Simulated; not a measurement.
Run report: WS$_{2}$, geometry relaxation (part 2 of 3)

WS$_{2}$ (6 atoms in the cell); DFT, PBE, plane waves, PAW, no spin polarisation; cutoff 420 eV, 12×12×2 k-mesh, Gaussian smearing of 0.02 eV. The structure derives from a Materials Project entry. The settings are looser than a standard set-up, so the numbers are not reference values.

Geometry of the input (Å; fractional positions):
```
3.1842  0.0000  0.0000
-1.5921  2.7576  0.0000
0.0000  0.0000  12.9783
W  0.3333  0.6667  0.2500
W  0.6667  0.3333  0.7500
S  0.3333  0.6667  0.6298
S  0.6667  0.3333  0.1298
S  0.3333  0.6667  0.8702
S  0.6667  0.3333  0.3702
```

Log, continued:
```
relax step   7: F+E_penalty+E_count = -24382.88190894 eV  Δ(F+E_penalty+E_count) = -3.597e-3 eV  max|allowed force component| = 2.018e-3 eV/Å  Δτ_max = 0.0000 Å  P = +0.017 GPa  Ω = 126.547 Å³  stress off target by 6.78e-2 GPa  SCF on the basis re-selected at this cell (its energy is not comparable with the rows above)  (7 SCF iters)
basis re-selected at this cell: Δ(F+E_penalty+E_count) = -3.597e-3 eV, ΔP = +0.026 GPa vs the last step (what re-selecting the basis moved, of the pressure what is left beyond the Pulay correction that the steps carried, after the strain that the cell walked since its last selection, with what the two solves' SCF thresholds leave and, on support functions, any second-order correction that the steps lacked; it is no measure of the basis error at this ecutwfc). The dense FFT grid was sized anew with the basis: this SCF ran on 24×24×100 points, the steps before it on 24×24×90, so part of this shift can come from that change (see relax.cell in the input reference). This SCF's stress stands 6.78e-2 GPa from its target on what of the cell is left free (relax.cell.stress_tol is 5.00e-2 GPa) and its largest allowed force component is 2.02e-3 eV/Å (relax.f_tol is 5.00e-3 eV/Å): not within both, so this SCF does not close the relaxation
Crystal: 6 atoms, lattice volume = 128.138 Å³
Basis set: ecut = 420 eV, 2509 PW (Γ), exchange–correlation on 48×48×200 points (8 copies of the dense FFT grid, shifted against one another)
iter 1 solved again at ethr=3.86e-6 eV; its pass at ethr=3.10e-3 eV (dr2=2.01e-3 eV) is discarded
SCF iter   1: F=—  HF=-24382.882605 eV  |F-HF|=—  |Δ(HF+E_count)|=         —  Δρ=1.46e-3  dr2=1.99e-3  ethr=3.86e-6  ⟨swp⟩=2.1  Hψ=7467  notcnv=0
preconditioner: auto → Resta (q_TF=auto, 2.348 Å⁻¹)  ε∞=6.6  [insulator: Δε(μ)=1.584 eV  Ē_g=8.298 eV  σ=0.020 eV  W_gap=1.00  n_scr=28 (ndim 8)  ℏωp=19.7 eV  f_vac=0.170  D(μ)=0.00/eV (n_scr^D=0)  ε∞_Penn≈6.6]
SCF iter   2: F=—  HF=-24382.882293 eV  |F-HF|=—  |Δ(HF+E_count)|=   3.11e-4  Δρ=7.84e-4  dr2=6.96e-4  ethr=3.83e-6  ⟨swp⟩=1.4  Hψ=1274  notcnv=0
SCF iter   3: F=—  HF=-24382.882242 eV  |F-HF|=—  |Δ(HF+E_count)|=   5.11e-5  Δρ=2.28e-4  dr2=1.22e-4  ethr=1.34e-6  ⟨swp⟩=2.0  Hψ=1738  notcnv=0
SCF iter   4: F=—  HF=-24382.882236 eV  |F-HF|=—  |Δ(HF+E_count)|=   6.05e-6  Δρ=9.04e-5  dr2=2.44e-5  ethr=2.35e-7  ⟨swp⟩=2.1  Hψ=1648  notcnv=0
SCF iter   5: F=—  HF=-24382.882268 eV  |F-HF|=—  |Δ(HF+E_count)|=   3.17e-5  Δρ=2.82e-5  dr2=2.97e-6  ethr=4.68e-8  ⟨swp⟩=2.0  Hψ=1748  notcnv=0
SCF iter   6: F=—  HF=-24382.882270 eV  |F-HF|=—  |Δ(HF+E_count)|=   2.55e-6  Δρ=2.35e-5  dr2=1.16e-6  ethr=5.71e-9  ⟨swp⟩=2.0  Hψ=1900  notcnv=0
SCF iter   7: F=—  HF=-24382.882270 eV  |F-HF|=—  |Δ(HF+E_count)|=   7.42e-8  Δρ=3.49e-6  dr2=2.41e-8  ethr=2.23e-9  ⟨swp⟩=2.1  Hψ=1719  notcnv=0
SCF iter   8: F=-24382.882270 eV  HF=-24382.882270 eV  |F-HF|=5.68e-10  |Δ(HF+E_count)|=   2.57e-8  Δρ=5.97e-7  dr2=4.44e-10  ethr=2.21e-11  ⟨swp⟩=9.1  Hψ=8063  notcnv=0
SCF 8 converged in 8 iterations: F = -24382.882270 eV  dr2 = 4.44e-10
relax step   8: F+E_penalty+E_count = -24382.88227042 eV  Δ(F+E_penalty+E_count) = -3.615e-4 eV  max|allowed force component| = 1.756e-2 eV/Å  Δτ_max = 0.0183 Å  P = +0.077 GPa  Ω = 128.138 Å³  energy of the carried Pulay correction = -2.416e-4 eV  (8 SCF iters, dr2 threshold 1.15e-8 eV, accepted)
Crystal: 6 atoms, lattice volume = 128.942 Å³
Basis set: ecut = 420 eV, 2569 PW (Γ), exchange–correlation on 48×48×200 points (8 copies of the dense FFT grid, shifted against one another)
iter 1 solved again at ethr=8.18e-7 eV; its pass at ethr=3.10e-3 eV (dr2=4.25e-4 eV) is discarded
SCF iter   1: F=—  HF=-24382.882489 eV  |F-HF|=—  |Δ(HF+E_count)|=         —  Δρ=6.78e-4  dr2=4.30e-4  ethr=8.18e-7  ⟨swp⟩=3.3  Hψ=7283  notcnv=0
preconditioner: auto → Resta (q_TF=auto, 2.345 Å⁻¹)  ε∞=6.6  [insulator: Δε(μ)=1.603 eV  Ē_g=8.298 eV  σ=0.020 eV  W_gap=1.00  n_scr=28 (ndim 8)  ℏωp=19.6 eV  f_vac=0.173  D(μ)=0.00/eV (n_scr^D=0)  ε∞_Penn≈6.6]
SCF iter   2: F=—  HF=-24382.882425 eV  |F-HF|=—  |Δ(HF+E_count)|=   6.32e-5  Δρ=3.64e-4  dr2=1.48e-4  ethr=8.18e-7  ⟨swp⟩=1.1  Hψ=1221  notcnv=0
SCF iter   3: F=—  HF=-24382.882414 eV  |F-HF|=—  |Δ(HF+E_count)|=   1.14e-5  Δρ=1.09e-4  dr2=2.99e-5  ethr=2.84e-7  ⟨swp⟩=2.0  Hψ=1693  notcnv=0
SCF iter   4: F=—  HF=-24382.882378 eV  |F-HF|=—  |Δ(HF+E_count)|=   3.63e-5  Δρ=3.98e-5  dr2=5.57e-6  ethr=5.75e-8  ⟨swp⟩=2.2  Hψ=1689  notcnv=0
SCF iter   5: F=—  HF=-24382.882379 eV  |F-HF|=—  |Δ(HF+E_count)|=   1.33e-6  Δρ=9.70e-6  dr2=4.72e-7  ethr=1.07e-8  ⟨swp⟩=2.0  Hψ=1662  notcnv=0
SCF iter   6: F=-24382.882379 eV  HF=-24382.882379 eV  |F-HF|=1.62e-8  |Δ(HF+E_count)|=   3.36e-7  Δρ=3.58e-6  dr2=2.43e-8  ethr=1.63e-10  ⟨swp⟩=8.4  Hψ=9314  notcnv=0
SCF 9 converged in 6 iterations: F = -24382.882379 eV  dr2 = 2.43e-8
relax step   9: F+E_penalty+E_count = -24382.88237939 eV  Δ(F+E_penalty+E_count) = -1.090e-4 eV  max|allowed force component| = 4.619e-4 eV/Å  Δτ_max = 0.0081 Å  P = +0.010 GPa  Ω = 128.942 Å³  energy of the carried Pulay correction = -3.680e-4 eV  (6 SCF iters, dr2 threshold 8.50e-8 eV, accepted)
Crystal: 6 atoms, lattice volume = 130.490 Å³
Basis set: ecut = 420 eV, 2581 PW (Γ), exchange–correlation on 48×48×200 points (8 copies of the dense FFT grid, shifted against one another)
iter 1 solved again at ethr=3.50e-6 eV; its pass at ethr=3.10e-3 eV (dr2=1.82e-3 eV) is discarded
SCF iter   1: F=—  HF=-24382.882717 eV  |F-HF|=—  |Δ(HF+E_count)|=         —  Δρ=1.37e-3  dr2=1.80e-3  ethr=3.50e-6  ⟨swp⟩=2.2  Hψ=7490  notcnv=0
preconditioner: auto → Resta (q_TF=auto, 2.340 Å⁻¹)  ε∞=6.5  [insulator: Δε(μ)=1.623 eV  Ē_g=8.296 eV  σ=0.020 eV  W_gap=1.00  n_scr=28 (ndim 8)  ℏωp=19.5 eV  f_vac=0.185  D(μ)=0.00/eV (n_scr^D=0)  ε∞_Penn≈6.5]
SCF iter   2: F=—  HF=-24382.882438 eV  |F-HF|=—  |Δ(HF+E_count)|=   2.79e-4  Δρ=7.36e-4  dr2=6.35e-4  ethr=3.46e-6  ⟨swp⟩=1.5  Hψ=1276  notcnv=0
SCF iter   3: F=—  HF=-24382.882387 eV  |F-HF|=—  |Δ(HF+E_count)|=   5.06e-5  Δρ=2.17e-4  dr2=1.15e-4  ethr=1.22e-6  ⟨swp⟩=2.0  Hψ=1743  notcnv=0
SCF iter   4: F=—  HF=-24382.882381 eV  |F-HF|=—  |Δ(HF+E_count)|=   6.65e-6  Δρ=8.63e-5  dr2=2.33e-5  ethr=2.21e-7  ⟨swp⟩=2.1  Hψ=1629  notcnv=0
SCF iter   5: F=—  HF=-24382.882295 eV  |F-HF|=—  |Δ(HF+E_count)|=   8.57e-5  Δρ=2.78e-5  dr2=2.95e-6  ethr=4.48e-8  ⟨swp⟩=2.0  Hψ=1749  notcnv=0
SCF iter   6: F=—  HF=-24382.882296 eV  |F-HF|=—  |Δ(HF+E_count)|=   8.31e-7  Δρ=2.26e-5  dr2=1.11e-6  ethr=5.67e-9  ⟨swp⟩=2.0  Hψ=1900  notcnv=0
SCF iter   7: F=—  HF=-24382.882296 eV  |F-HF|=—  |Δ(HF+E_count)|=   7.06e-8  Δρ=3.57e-6  dr2=2.60e-8  ethr=2.14e-9  ⟨swp⟩=2.2  Hψ=1741  notcnv=0
SCF iter   8: F=—  HF=-24382.882296 eV  |F-HF|=—  |Δ(HF+E_count)|=   2.45e-8  Δρ=6.15e-7  dr2=5.54e-10  ethr=5.00e-11  ⟨swp⟩=2.1  Hψ=1910  notcnv=0
SCF iter   9: F=-24382.882296 eV  HF=-24382.882296 eV  |F-HF|=2.55e-11  |Δ(HF+E_count)|=  7.71e-10  Δρ=1.11e-7  dr2=1.60e-11  ethr=1.00e-12  ⟨swp⟩=6.0  Hψ=7399  notcnv=0
SCF 10 converged in 9 iterations: F = -24382.882296 eV  dr2 = 1.60e-11
relax step  10: F+E_penalty+E_count = -24382.88229573 eV  Δ(F+E_penalty+E_count) = +8.366e-5 eV  max|allowed force component| = 8.225e-3 eV/Å  Δτ_max = 0.0169 Å  P = +0.041 GPa  Ω = 130.490 Å³  energy of the carried Pulay correction = -6.193e-4 eV  (9 SCF iters, accepted)
Crystal: 6 atoms, lattice volume = 130.648 Å³
iter 1 solved again at ethr=2.66e-8 eV; its pass at ethr=3.10e-3 eV (dr2=1.38e-5 eV) is discarded
SCF iter   1: F=—  HF=-24382.882371 eV  |F-HF|=—  |Δ(HF+E_count)|=         —  Δρ=1.12e-4  dr2=1.35e-5  ethr=2.66e-8  ⟨swp⟩=3.3  Hψ=7016  notcnv=0
preconditioner: auto → Resta (q_TF=auto, 2.340 Å⁻¹)  ε∞=6.5  [insulator: Δε(μ)=1.626 eV  Ē_g=8.299 eV  σ=0.020 eV  W_gap=1.00  n_scr=28 (ndim 8)  ℏωp=19.5 eV  f_vac=0.184  D(μ)=0.00/eV (n_scr^D=0)  ε∞_Penn≈6.5]
SCF iter   2: F=—  HF=-24382.882281 eV  |F-HF|=—  |Δ(HF+E_count)|=   9.00e-5  Δρ=6.18e-5  dr2=4.76e-6  ethr=2.61e-8  ⟨swp⟩=1.0  Hψ=1217  notcnv=0
SCF iter   3: F=—  HF=-24382.882281 eV  |F-HF|=—  |Δ(HF+E_count)|=   3.14e-7  Δρ=1.14e-5  dr2=3.06e-7  ethr=9.16e-9  ⟨swp⟩=2.0  Hψ=1740  notcnv=0
SCF iter   4: F=—  HF=-24382.882281 eV  |F-HF|=—  |Δ(HF+E_count)|=   6.76e-8  Δρ=7.31e-6  dr2=2.95e-7  ethr=5.89e-10  ⟨swp⟩=2.0  Hψ=1890  notcnv=0
SCF iter   5: F=—  HF=-24382.882281 eV  |F-HF|=—  |Δ(HF+E_count)|=   1.65e-8  Δρ=3.23e-6  dr2=2.10e-8  ethr=5.67e-10  ⟨swp⟩=2.0  Hψ=1554  notcnv=0
SCF iter   6: F=-24382.882281 eV  HF=-24382.882281 eV  |F-HF|=7.35e-10  |Δ(HF+E_count)|=   7.24e-9  Δρ=1.83e-6  dr2=4.80e-9  ethr=2.29e-11  ⟨swp⟩=9.7  Hψ=8173  notcnv=0
SCF 11 converged in 6 iterations: F = -24382.882281 eV  dr2 = 4.80e-9
relax step  11: F+E_penalty+E_count = -24382.88228087 eV  Δ(F+E_penalty+E_count) = +1.486e-5 eV  max|allowed force component| = 5.682e-4 eV/Å  Δτ_max = 0.0012 Å  P = -0.001 GPa  Ω = 130.648 Å³  energy of the carried Pulay correction = -6.455e-4 eV  (6 SCF iters, dr2 threshold 1.19e-8 eV, accepted)
Crystal: 6 atoms, lattice volume = 130.874 Å³
Basis set: ecut = 420 eV, 2593 PW (Γ), exchange–correlation on 48×48×200 points (8 copies of the dense FFT grid, shifted against one another)
iter 1 solved again at ethr=7.57e-8 eV; its pass at ethr=3.10e-3 eV (dr2=3.94e-5 eV) is discarded
SCF iter   1: F=—  HF=-24382.882345 eV  |F-HF|=—  |Δ(HF+E_count)|=         —  Δρ=1.94e-4  dr2=3.59e-5  ethr=7.57e-8  ⟨swp⟩=3.2  Hψ=6963  notcnv=0
preconditioner: auto → Resta (q_TF=auto, 2.339 Å⁻¹)  ε∞=6.5  [insulator: Δε(μ)=1.628 eV  Ē_g=8.299 eV  σ=0.020 eV  W_gap=1.00  n_scr=28 (ndim 8)  ℏωp=19.5 eV  f_vac=0.185  D(μ)=0.00/eV (n_scr^D=0)  ε∞_Penn≈6.5]
SCF iter   2: F=—  HF=-24382.882251 eV  |F-HF|=—  |Δ(HF+E_count)|=   9.42e-5  Δρ=1.04e-4  dr2=1.24e-5  ethr=6.91e-8  ⟨swp⟩=1.2  Hψ=1242  notcnv=0
SCF iter   3: F=—  HF=-24382.882245 eV  |F-HF|=—  |Δ(HF+E_count)|=   5.29e-6  Δρ=3.32e-5  dr2=2.81e-6  ethr=2.39e-8  ⟨swp⟩=2.0  Hψ=1665  notcnv=0
SCF iter   4: F=—  HF=-24382.882246 eV  |F-HF|=—  |Δ(HF+E_count)|=   3.28e-7  Δρ=1.16e-5  dr2=4.91e-7  ethr=5.40e-9  ⟨swp⟩=2.1  Hψ=1670  notcnv=0
SCF iter   5: F=—  HF=-24382.882246 eV  |F-HF|=—  |Δ(HF+E_count)|=   8.04e-8  Δρ=2.81e-6  dr2=3.77e-8  ethr=9.44e-10  ⟨swp⟩=2.0  Hψ=1674  notcnv=0
SCF iter   6: F=—  HF=-24382.882246 eV  |F-HF|=—  |Δ(HF+E_count)|=   2.56e-8  Δρ=1.11e-6  dr2=2.23e-9  ethr=7.25e-11  ⟨swp⟩=2.0  Hψ=1811  notcnv=0
SCF iter   7: F=—  HF=-24382.882246 eV  |F-HF|=—  |Δ(HF+E_count)|=   1.75e-9  Δρ=2.32e-7  dr2=1.15e-10  ethr=4.29e-12  ⟨swp⟩=2.1  Hψ=1899  notcnv=0
SCF iter   8: F=-24382.882246 eV  HF=-24382.882246 eV  |F-HF|=1.46e-11  |Δ(HF+E_count)|=  2.18e-10  Δρ=3.59e-8  dr2=2.15e-12  ethr=1.00e-12  ⟨swp⟩=7.0  Hψ=6107  notcnv=0
SCF 12 converged in 8 iterations: F = -24382.882246 eV  dr2 = 2.15e-12
relax step  12: F+E_penalty+E_count = -24382.88224574 eV  Δ(F+E_penalty+E_count) = +3.513e-5 eV  max|allowed force component| = 1.533e-4 eV/Å  Δτ_max = 0.0024 Å  P = +0.001 GPa  Ω = 130.874 Å³  energy of the carried Pulay correction = -6.833e-4 eV  (8 SCF iters, accepted)
iter 1 solved again at ethr=4.60e-7 eV; its pass at ethr=3.10e-3 eV (dr2=2.39e-4 eV) is discarded
SCF iter   1: F=—  HF=-24382.882516 eV  |F-HF|=—  |Δ(HF+E_count)|=         —  Δρ=1.08e-4  dr2=8.48e-7  ethr=4.60e-7  ⟨swp⟩=4.0  Hψ=9421  notcnv=0
SCF iter   2: F=—  HF=-24382.882820 eV  |F-HF|=—  |Δ(HF+E_count)|=   3.04e-4  Δρ=5.51e-5  dr2=2.19e-7  ethr=1.63e-9  ⟨swp⟩=3.1  Hψ=2617  notcnv=0
SCF iter   3: F=—  HF=-24382.882954 eV  |F-HF|=—  |Δ(HF+E_count)|=   1.34e-4  Δρ=1.53e-6  dr2=9.15e-10  ethr=4.22e-10  ⟨swp⟩=2.4  Hψ=2304  notcnv=0
SCF iter   4: F=—  HF=-24382.882954 eV  |F-HF|=—  |Δ(HF+E_count)|=   1.40e-8  Δρ=2.78e-7  dr2=1.52e-10  ethr=1.00e-12  ⟨swp⟩=9.5  Hψ=7769  notcnv=0
SCF iter   5: F=-24382.882954 eV  HF=-24382.882954 eV  |F-HF|=3.64e-11  |Δ(HF+E_count)|=  2.22e-10  Δρ=1.38e-7  dr2=5.27e-11  ethr=1.00e-12  ⟨swp⟩=7.6  Hψ=6472  notcnv=0
SCF 13 converged in 5 iterations: F = -24382.882954 eV  dr2 = 5.27e-11
relax step  13: F+E_penalty+E_count = -24382.88295410 eV  Δ(F+E_penalty+E_count) = -7.084e-4 eV  max|allowed force component| = 8.909e-6 eV/Å  Δτ_max = 0.0000 Å  P = -0.001 GPa  Ω = 130.874 Å³  stress off target by 3.62e-3 GPa  SCF on the basis re-selected at this cell (its energy is not comparable with the rows above)  (5 SCF iters)
```

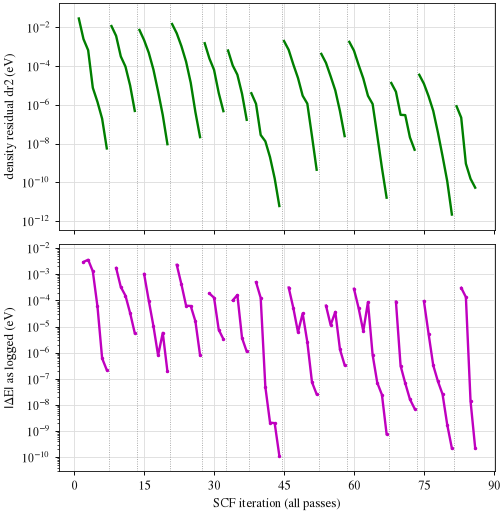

Convergence of the self-consistent field: density residual dr2 and size of the energy change against the SCF iteration. The dotted lines part the SCF passes of the relaxation: geometry steps, rejected trials and re-solves on a re-selected basis. The 13 passes take 5 to 9 iterations each, 86 in all.

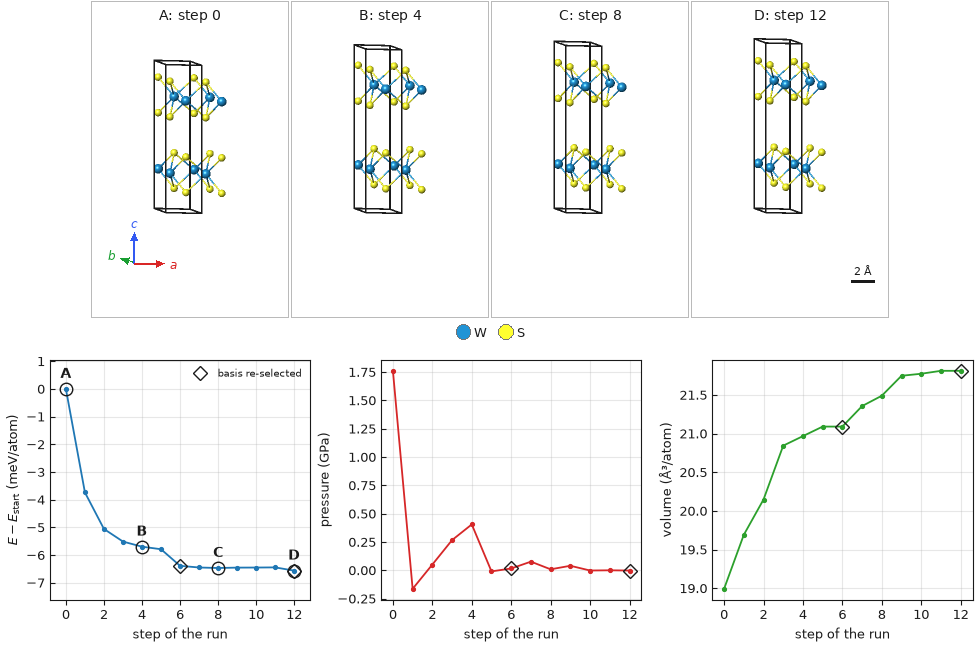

Frames of the relaxation (ball-and-stick view of the cell of the calculation, repeated 2 × 2 × 1, seen slightly off an axis) above the curves, on which the letters mark them (the first geometry is step 0 here and step 1 in the log).

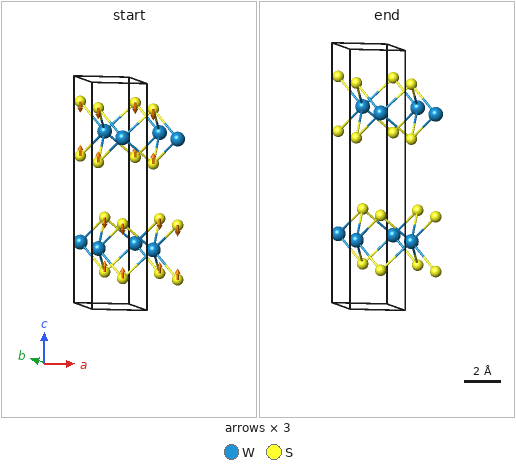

Before (left) and after (right) the relaxation, at one scale (ball-and-stick view of the cell of the calculation, repeated 2 × 2 × 1, seen slightly off an axis). The orange arrows give the displacements (without the part carried along by the change of the cell), magnified 3 times. The largest moves relative to the cell, 0.22 Å, are those of S3, S4, S5 and S6. W stays in place. Cell: a = b 3.184 → 3.188 Å (+0.1 %), c 12.978 → 14.871 Å (+14.6 %). Volume +14.8 %. Distances before and after: W1–S4 2.411 → 2.420 Å. The space group stays P6_3/mmc (No. 194). The energy falls by 6.4 meV per atom in 10 geometry steps. Largest force component: 0.2 eV/Å at the start, under 0.0001 eV/Å at the end. The pressure goes from 1.76 to 0.00 GPa. The energy change given includes the shifts at the re-selections in mid-walk, which come without any move. A last SCF at the same geometry on a re-selected plane-wave basis shifts the energy by −0.1 meV per atom. (Atoms are counted from 1 in the order of the input.)

Cost: the PBE cell relaxation behind this (6 atoms in its input) took 82 s of wall time on 4 threads of AMD EPYC (Zen 3), with a peak memory of 0.55 GiB. Launch command: `dft run input.yaml --threads 4 --pin off --max-ram 8192MiB --backend cpu --events-out ev --progress --plain --runs-dir out`. The host was shared, and the program was a development build.
